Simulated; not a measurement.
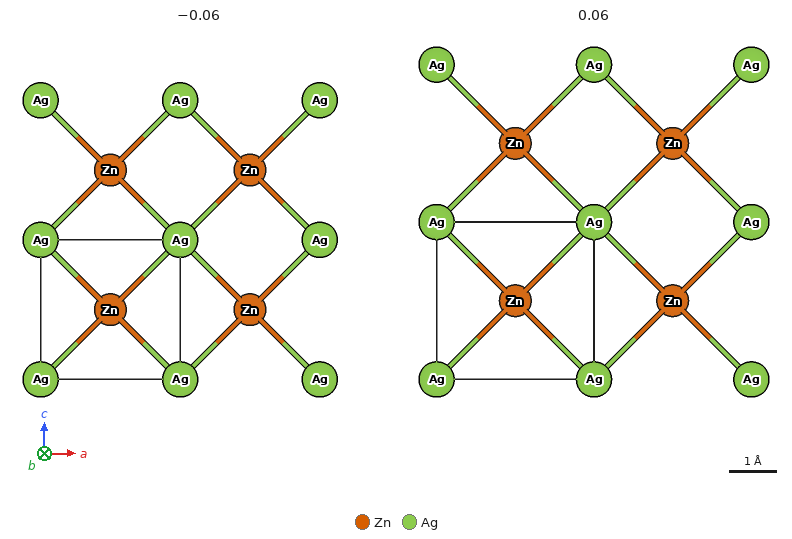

Crystalline ZnAg (set up in Pm-3m), under equal strain along all axes (cell held, atoms fixed by symmetry), with energies (extrapolated to zero smearing) counted from the relaxed crystal, which is the row at zero. The picture shows the first and the last member. Style: ball-and-stick. Shown: the cell of the calculation, repeated 2 × 1 × 2 with one cell outlined, along the b axis.

Computed with an electronic-structure code: DFT PBE, scalar-relativistic, plane waves, PAW. Settings: plane-wave cutoff 420 eV; k-point mesh 14 × 14 × 14; occupations gaussian; smearing width 0.1 eV; no spin polarisation.

```csv
strain,energy (meV/atom),a (Å)
−0.06,199.47,2.991
−0.04,80.51,3.055
−0.02,18.23,3.119
0.0,0.00,3.182
0.02,?,?
0.04,55.95,3.309
0.06,114.36,3.373
```

Q: One row is withheld. What does the calculation give there?

A: A parabola through three neighbouring rows (0.0, 0.04, 0.06) gives, with Lagrange weights, (0.3333)(0.00) + (1.0000)(55.95) + (−0.3333)(114.36) = 17.83 meV/atom. The calculation gives 15.49 meV/atom (a = 3.246 Å). The estimate is 2.34 meV/atom too high. From the first member to the last: Ag–Zn 2.590 → 2.921 Å.

The whole series:

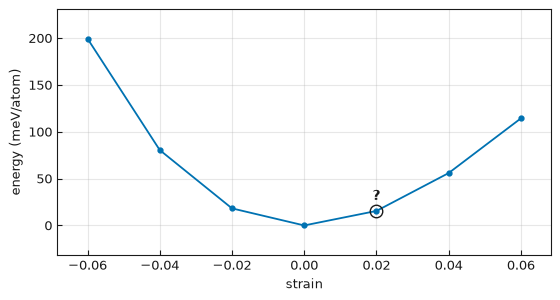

Timing: 7 of the runs behind this (PBE single point; inputs of 2 atoms) took 1.7 to 3.8 s of wall time each (median 1.8 s), on one thread (processor not recorded). The program was a development build.
